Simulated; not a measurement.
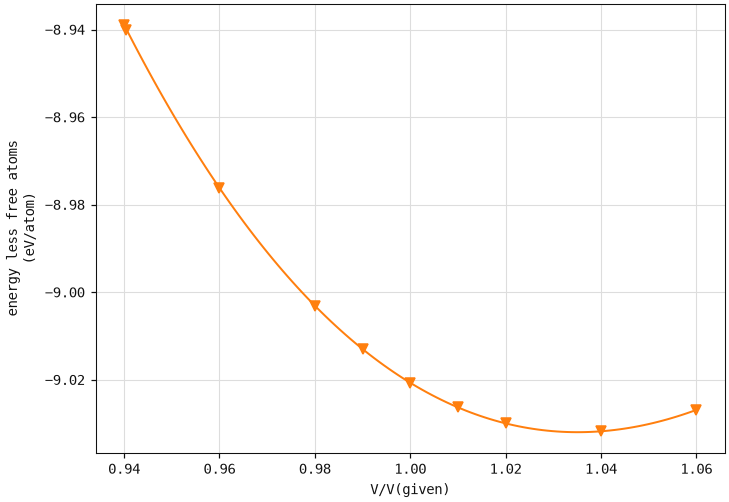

The plot gives the computed energy less free atoms against V/V(given) for Fe, space group P6_3/mmc (No. 194).

Starting cell:
```
Fe
1.0
     2.43416    0.00000    0.00000
    -1.21708    2.10804    0.00000
     0.00000    0.00000    3.84193
Fe
2
Direct
  0.33333 0.66667 0.25000
  0.66667 0.33333 0.75000
```

Method: periodic Kohn-Sham DFT of a crystal at fixed atoms, scaled to the stated factor times the given cell; pressure positive in compression, energy less spherical unpolarised free atoms. Level: PBE.

method all-electron LAPW; relativity scalar; k mesh 17×17×10; occupations Fermi–Dirac; smearing width 0.08 eV; basis error target 0.25 (meV/atom); nucleus Gaussian.

V(given) is 9.86 Å³/atom.

From this curve and the settings, what does the calculation give for the pressure at the same points?

The pressure falls from 34.8 GPa at V/V(given) 0.9400 to −6.5 GPa at 1.0600, and changes sign near 1.035.

```json
{"V/V(given)": "0.9400", "pressure (GPa)": "34.8"}
{"V/V(given)": "0.9405", "pressure (GPa)": "34.5"}
{"V/V(given)": "0.9600", "pressure (GPa)": "25.9"}
{"V/V(given)": "0.9800", "pressure (GPa)": "17.9"}
{"V/V(given)": "0.9900", "pressure (GPa)": "14.3"}
{"V/V(given)": "1.0000", "pressure (GPa)": "10.8"}
{"V/V(given)": "1.0100", "pressure (GPa)": "7.5"}
{"V/V(given)": "1.0200", "pressure (GPa)": "4.4"}
{"V/V(given)": "1.0400", "pressure (GPa)": "-1.3"}
{"V/V(given)": "1.0600", "pressure (GPa)": "-6.5"}
```

Keep in mind: run without spin, though Fe often carries a moment; shape and atomic fractions are frozen while scaling, which makes layered, chain and framework solids too stiff.

Cost: 10 timed runs behind this (inputs of 2 atoms) needed 53 to 67 s of wall time each (median 58 s), on one thread of Arm Neoverse V1. Launch command: `dft run input.yaml --threads 1 --pin off --max-ram 3072MiB --backend cpu --events-out ev --progress --plain --runs-dir out`. The hosts were shared, so the times are rough. The program was a development build.
